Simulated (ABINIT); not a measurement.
## NbRu: positron calculation (part 2 of 2)

Continued. System: NbRu (Pm-3m, 2 atoms in the cell). Method: Kohn-Sham DFT of a periodic cell, LDA, JTH PAW LDA v2.0, no spin polarisation (ABINIT 10.8.3); cutoff 435.38 eV, 6×6×6 k-mesh, cold smearing of 0.0272 eV. The structure derives from an entry of the Crystallography Open Database.

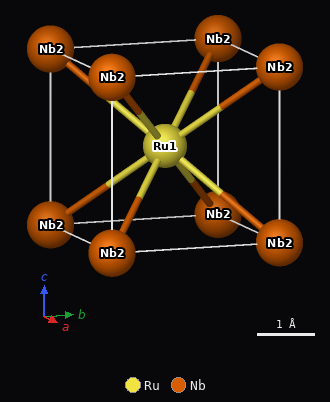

*The structure (ball-and-stick view of the cell of the calculation, seen slightly off an axis; atoms are numbered from 1 in the order of the input). An atom can appear more than once, as a periodic image.*

What the program printed, continued:
```
 cartesian coordinates (angstrom) at end:
    1      1.59199999891773     1.59199999891773     1.59199999891773
    2      0.00000000000000     0.00000000000000     0.00000000000000

 cartesian forces (hartree/bohr) at end:
    1     -0.00000000000000    -0.00000000000000    -0.00000000000000
    2     -0.00000000000000    -0.00000000000000    -0.00000000000000
 frms,max,avg= 0.0000000E+00 0.0000000E+00   0.000E+00  0.000E+00  0.000E+00 h/b

 cartesian forces (eV/Angstrom) at end:
    1     -0.00000000000000    -0.00000000000000    -0.00000000000000
    2     -0.00000000000000    -0.00000000000000    -0.00000000000000
 frms,max,avg= 0.0000000E+00 0.0000000E+00   0.000E+00  0.000E+00  0.000E+00 e/A
 length scales=  6.016887980800  6.016887980800  6.016887980800 bohr
              =  3.183999997835  3.183999997835  3.183999997835 angstroms
 Fermi (or HOMO) energy (hartree) =   0.52832   Average Vxc (hartree)=  -0.47294
 Eigenvalues (hartree) for nkpt=  20  k points:
 kpt#   1, nband= 19, wtk=  0.00463, kpt=  0.0000  0.0000  0.0000 (reduced coord)
  -2.15186   -1.51152   -1.05064   -1.05064   -1.05064   -0.62657   -0.62657   -0.62657
   0.25015    0.32052    0.32052    0.44468    0.44468    0.44468    0.55730    0.55730
   0.65104    0.65104    0.65104
      occupation numbers for kpt#   1
   2.00000    2.00000    2.00000    2.00000    2.00000    2.00000    2.00000    2.00000
   2.00000    2.00000    2.00000    2.00000    2.00000    2.00000    0.00000    0.00000
   0.00000    0.00000    0.00000
 prteigrs : prtvol=0 or 1, do not print more k-points.

--- !EnergyTerms
iteration_state     : {dtset: 1, }
comment             : Components of total free energy in Hartree
kinetic             :  2.45799923976664E+01
hartree             :  2.44613741002512E+01
xc                  : -1.04066063483074E+01
Ewald energy        : -1.27927991781080E+02
psp_core            :  6.24821667982502E+00
local_psp           : -9.10942885164568E+01
PAW spherical_terms :  2.04735669706260E+01
internal            : -1.53665736497476E+02
'-kT*entropy'       : -3.58228090858763E-05
total_energy        : -1.53665772320285E+02
total_energy_eV     : -4.18145868339426E+03
...

--- !EnergyTermsDC
iteration_state     : {dtset: 1, }
comment             : '"Double-counting" decomposition of free energy'
band_energy         : -1.21107542060640E+01
Ewald energy        : -1.27927991781080E+02
psp_core            :  6.24821667982502E+00
xc_dc               : -2.20780782731599E+01
PAW spherical_terms :  2.20287067951686E+00
internal            : -1.53665736900962E+02
'-kT*entropy'       : -3.58228090858763E-05
total_energy_dc     : -1.53665772723772E+02
total_energy_dc_eV  : -4.18145869437368E+03
...

--- !EnergyTermsWithPAWCore
iteration_state     : {dtset: 1, }
comment             : 'Components of total free energy, including PAW core contributions'
Total energy        : -8.34263609786777E+03
Total energy DC     : -8.34263609827126E+03
Total energy (eV)   : -2.27014693168744E+05
Total energy DC (eV): -2.27014693179723E+05
...

 Cartesian components of stress tensor (hartree/bohr^3)
  sigma(1 1)=  4.80325467E-04  sigma(3 2)=  0.00000000E+00
  sigma(2 2)=  4.80325467E-04  sigma(3 1)=  0.00000000E+00
  sigma(3 3)=  4.80325467E-04  sigma(2 1)=  0.00000000E+00

-Cartesian components of stress tensor (GPa)         [Pressure= -1.4132E+01 GPa]
- sigma(1 1)=  1.41316631E+01  sigma(3 2)=  0.00000000E+00
- sigma(2 2)=  1.41316631E+01  sigma(3 1)=  0.00000000E+00
- sigma(3 3)=  1.41316631E+01  sigma(2 1)=  0.00000000E+00

================================================================================
== DATASET  2 ==================================================================

--- !DatasetInfo
iteration_state: {dtset: 2, }
dimensions: {natom: 2, nkpt: 1, mband: 1, nsppol: 1, nspinor: 1, nspden: 1, mpw: 346, }
cutoff_energies: {ecut:  16.0, pawecutdg:  32.0, }
electrons: {nelect:   1.00000000E+00, charge:   0.00000000E+00, occopt:   2.00000000E+00, tsmear:   1.00000000E-02, }
meta: {optdriver: 0, ionmov: 0, optcell: 0, iscf: 17, paral_kgb: 0, }
...

 mkfilename : getden/=0, take file _DEN from output of DATASET   1.

 Exchange-correlation functional for the present dataset will be:
  LDA: Perdew-Wang 92 LSD fit to Ceperley-Alder data - ixc=7
  J.P.Perdew and Y.Wang, PRB 45, 13244 (1992)

 Real(R)+Recip(G) space primitive vectors, cartesian coordinates (Bohr,Bohr^-1):
 R(1)=  6.0168880  0.0000000  0.0000000  G(1)=  0.1661989  0.0000000  0.0000000
 R(2)=  0.0000000  6.0168880  0.0000000  G(2)=  0.0000000  0.1661989  0.0000000
 R(3)=  0.0000000  0.0000000  6.0168880  G(3)=  0.0000000  0.0000000  0.1661989
 Unit cell volume ucvol=  2.1782904E+02 bohr^3
 Angles (23,13,12)=  9.00000000E+01  9.00000000E+01  9.00000000E+01 degrees

 Coarse grid specifications (used for wave-functions):

 getcut: wavevector=  0.0000  0.0000  0.0000  ngfft=  24  24  24
         ecut(hartree)=     16.000   => boxcut(ratio)=   2.21521

 getcut : COMMENT -
  Note that boxcut > 2.2 ; recall that boxcut=Gcut(box)/Gcut(sphere) = 2
  is sufficient for exact treatment of convolution.
  Such a large boxcut is a waste : you could raise ecut
  e.g. ecut=   19.628558 Hartrees makes boxcut=2

 Fine grid specifications (used for densities):

 getcut: wavevector=  0.0000  0.0000  0.0000  ngfft=  32  32  32
         ecut(hartree)=     32.000   => boxcut(ratio)=   2.08852

--- Pseudopotential description ------------------------------------------------
- pspini: atom type   1  psp file is ./Ru.LDA_PW-JTH.xml
 Pseudopotential format is: paw10
 basis_size (lnmax)=  6 (lmn_size= 18), orbitals=   0   0   1   1   2   2
 Spheres core radius: rc_sph= 2.21046734
 Shapefunction is SIN type: shapef(r)=[sin(pi*r/rshp)/(pi*r/rshp)]**2
 Radius for shape functions =  2.00219127
 Compensation charge density is not taken into account in XC energy/potential

- pspini: atom type   2  psp file is ./Nb.LDA_PW-JTH.xml
 Pseudopotential format is: paw10
 basis_size (lnmax)=  6 (lmn_size= 18), orbitals=   0   0   1   1   2   2
 Spheres core radius: rc_sph= 2.22094190
 Shapefunction is BESSEL type: shapef(r,l)=aa(1,l)*jl(q(1,l)*r)+aa(2,l)*jl(q(2,l)*r)
 Radius for shape functions =  1.90969629
 Compensation charge density is not taken into account in XC energy/potential

--------------------------------------------------------------------------------

================================================================================

--- !BeginCycle
iteration_state: {dtset: 2, }
solver: {iscf: 17, nstep: 80, nline: 10, wfoptalg: 10, }
tolerances: {toldfe: 1.00E-07, }
...

     iter   Etot(hartree)      deltaE(h)  residm     nres2
 ETOT  1  -154.02107591291    -1.540E+02 1.253E+01 2.181E-01
 ETOT  2  -154.28135840716    -2.603E-01 4.079E-02 4.017E-02
 ETOT  3  -154.28141712795    -5.872E-05 4.429E-08 4.548E-03
 ETOT  4  -154.28141119485     5.933E-06 1.060E-11 1.377E-05
 ETOT  5  -154.28141720118    -6.006E-06 4.308E-16 2.622E-07
 ETOT  6  -154.28141719235     8.826E-09 1.202E-21 5.653E-08
 ETOT  7  -154.28141718532     7.034E-09 1.797E-21 2.009E-09

 At SCF step    7, etot is converged :
  for the second time, diff in etot=  7.034E-09 < toldfe=  1.000E-07

--- !ResultsGS
iteration_state: {dtset: 2, }
comment   : Summary of ground state results
lattice_vectors:
- [  6.0168880,   0.0000000,   0.0000000, ]
- [  0.0000000,   6.0168880,   0.0000000, ]
- [  0.0000000,   0.0000000,   6.0168880, ]
lattice_lengths: [   6.01689,    6.01689,    6.01689, ]
lattice_angles: [ 90.000,  90.000,  90.000, ] # degrees, (23, 13, 12)
lattice_volume:   2.1782904E+02
convergence: {deltae:  7.034E-09, res2:  2.009E-09, residm:  1.797E-21, diffor:  0.000E+00, }
etotal    :  -1.54281417E+02
entropy   :   0.00000000E+00
fermie    :  -6.15653658E-01
cartesian_stress_tensor: null
pressure_GPa: null
xred      :
- [  5.0000E-01,   5.0000E-01,   5.0000E-01, Ru]
- [  0.0000E+00,   0.0000E+00,   0.0000E+00, Nb]
cartesian_forces: null
force_length_stats: {min: null, max: null, mean: null, }
...

 Integrated electronic density in atomic spheres:
 ------------------------------------------------
 Atom  Sphere_radius  Integrated_density
    1        2.21047          0.11812525
    2        2.22094          0.09486881

--------------------------------------------------------------------------------
 Results for electron-positron annihilation:

 # Zero-positron density limit of Arponen and Pajanne fitted by Sterne & Kaiser
   + GGA corrections
   Ref.: P.A. Sterne and J.H. Kaiser, Phys. Rev. B 43, 13892 (1991)
         B. Barbiellini, M.J. Puska, T. Torsti and R.M. Nieminen, Phys. Rev. B 51, 7341 (1995)
 # Enhancement factor of Sterne & Kaiser
   Ref.: P.A. Sterne and J.H. Kaiser, Phys. Rev. B 43, 13892 (1991)

 Positron lifetime                         (ps)   =  1.17242274E+02
 Positron lifetime with IPM for core elec. (ps)   =  1.17357033E+02
 Annihilation rate                         (ns-1) =  8.52934669E+00
 Annihilation rate with IPM for core elec. (ns-1) =  8.52100619E+00

 Annihilation rate core/valence decomposition:
   Core    contribution to ann.rate          (ns-1) =  6.97420877E-02
   Valence contribution to ann.rate          (ns-1) =  8.45960460E+00
   Core    contribution to ann.rate with IPM (ns-1) =  6.01397204E-02
   Valence contribution to ann.rate with IPM (ns-1) =  8.46086647E+00

 Annihilation rate PAW decomposition:
   Plane-wave contribution to ann.rate          (ns-1) =  8.46785062E+00
   Plane-wave valence contribution to ann.rate  (ns-1) =  8.46014296E+00
   On-site core contribution to ann.rate        (ns-1) =  6.20344254E-02
   On-site valence contribution to ann.rate     (ns-1) = -5.38360179E-04
   Plane-wave contribution to ann.rate with IPM (ns-1) =  8.46523680E+00
   Plane-wave core contrb. to ann.rate with IPM (ns-1) =  4.12601202E-03

      (*) IPM=Independent particle Model

================================================================================

 ----iterations are completed or convergence reached----

 Mean square residual over all n,k,spin=   17.970E-22; max=  17.970E-22
 reduced coordinates (array xred) for    2 atoms
       0.500000000000      0.500000000000      0.500000000000
       0.000000000000      0.000000000000      0.000000000000
 rms dE/dt=  0.0000E+00; max dE/dt=  0.0000E+00; dE/dt below (all hartree)
    1       0.000000000000      0.000000000000      0.000000000000
    2       0.000000000000      0.000000000000      0.000000000000

 cartesian coordinates (angstrom) at end:
    1      1.59199999891773     1.59199999891773     1.59199999891773
    2      0.00000000000000     0.00000000000000     0.00000000000000
 length scales=  6.016887980800  6.016887980800  6.016887980800 bohr
              =  3.183999997835  3.183999997835  3.183999997835 angstroms
 Fermi (or HOMO) energy (hartree) =  -0.61565   Average Vxc (hartree)=  -0.35153
 Eigenvalues (hartree) for nkpt=   1  k points:
 kpt#   1, nband=  1, wtk=  1.00000, kpt=  0.0000  0.0000  0.0000 (reduced coord)
  -0.61565

--- !EnergyTerms
iteration_state     : {dtset: 2, }
comment             : Components of total free energy in Hartree
kinetic             :  9.67918298275611E-02
local_psp           : -8.62287577044130E-01
PAW spherical_terms :  1.70655293242587E-02
positronic          : -7.48430217892326E-01
electronic          : -1.53665772723772E+02
electron_positron_interaction:  1.32746928075341E-01
total_energy        : -1.54281456013589E+02
total_energy_eV     : -4.19821229017809E+03
...

--- !EnergyTermsDC
iteration_state     : {dtset: 2, }
comment             : '"Double-counting" decomposition of free energy'
band_energy         : -6.15653657767390E-01
PAW spherical_terms :  0.00000000000000E+00
electron_positron_dc: -1.32737731853462E-01
positronic          : -7.48391389620855E-01
electronic          : -1.53665772723772E+02
electron_positron_interaction:  1.32746928075341E-01
total_energy_dc     : -1.54281417185317E+02
total_energy_dc_eV  : -4.19821123360699E+03
...

== END DATASET(S) ==============================================================
================================================================================

 -outvars: echo values of variables after computation  --------
            acell      6.0168879808E+00  6.0168879808E+00  6.0168879808E+00 Bohr
           etotal1    -1.5366577272E+02
           etotal2    -1.5428141719E+02
            fcart1    -0.0000000000E+00 -0.0000000000E+00 -0.0000000000E+00
                      -0.0000000000E+00 -0.0000000000E+00 -0.0000000000E+00
            fcart2     9.9999999999E+99  9.9999999999E+99  9.9999999999E+99
                       9.9999999999E+99  9.9999999999E+99  9.9999999999E+99
           strten1     4.8032546734E-04  4.8032546734E-04  4.8032546734E-04
                       0.0000000000E+00  0.0000000000E+00  0.0000000000E+00
           strten2     9.9999999999E+99  9.9999999999E+99  9.9999999999E+99
                       9.9999999999E+99  9.9999999999E+99  9.9999999999E+99
           xangst      1.5919999989E+00  1.5919999989E+00  1.5919999989E+00
                       0.0000000000E+00  0.0000000000E+00  0.0000000000E+00
             xred      5.0000000000E-01  5.0000000000E-01  5.0000000000E-01
                       0.0000000000E+00  0.0000000000E+00  0.0000000000E+00
 Calculation completed.
```

The run was set up as follows.

Input:
```
# Datasets
ndtset 2

# Pseudopotentials
pp_dirpath "./"
pseudos "Ru.LDA_PW-JTH.xml, Nb.LDA_PW-JTH.xml"

# Structure
acell 6.0168879808 6.0168879808 6.0168879808
rprim
     1.0000000000     0.0000000000     0.0000000000
     0.0000000000     1.0000000000     0.0000000000
     0.0000000000     0.0000000000     1.0000000000
ntypat 2
znucl 44 41
natom 2
typat 1 2
xred
            1/2            1/2            1/2
            0.0            0.0            0.0

# Plane-wave basis
ecut 16.0
pawecutdg 32.0

# Exchange and correlation
ixc 7

# SCF cycle
nstep 80
nline 2

# Output
iomode 3
prteig 0
prtebands 0
prtwf 0

# Dataset 1: electrons
kptopt1 1
ngkpt1 6 6 6
nshiftk1 1
shiftk1 0.0 0.0 0.0
nband1 19
occopt1 4
tsmear1 0.0272 eV
tolvrs1 1.0e-10
prtden1 1

# Dataset 2: positron in the electrons' density
positron2 1
ixcpositron2 31
getden2 1
kptopt2 0
nkpt2 1
kpt2 0.0 0.0 0.0
nband2 1
occopt2 2
occ2 1.0
posocc2 1.0
toldfe2 1.0e-7
nline2 10
nnsclo2 2
optforces2 0
optstress2 0
prtden2 0
```

Run as:
```bash
abinit run.abi > log 2>&1
```

Results in brief:

| quantity | value |
| --- | --- |
| outcome | converged |
| space group (tolerance 0.01 Å) | Pm-3m (221) |
| electrons treated | 29 |
| free energy | −4181.4587 eV |
| positron lifetime (one of the program's estimates) | 117.2 ps |
| Fermi energy | 14.376 eV |
| gap on the k-point mesh | none (metallic) |
| pressure | −14.13 GPa |
| largest force (length of the vector) | under 0.001 eV/Å |
| hardware | 1 thread of Intel Xeon (Granite Rapids), 32 GiB of memory available, shared host |

Notes:

Settings noted for this run: nline set to 2; width set to 0.0272 (from 0.2). Points of doubt noted for this run: PAW basis incomplete for positron. The cell is under a tension of 14.1 GPa at this level, so it is not at its volume of zero pressure.
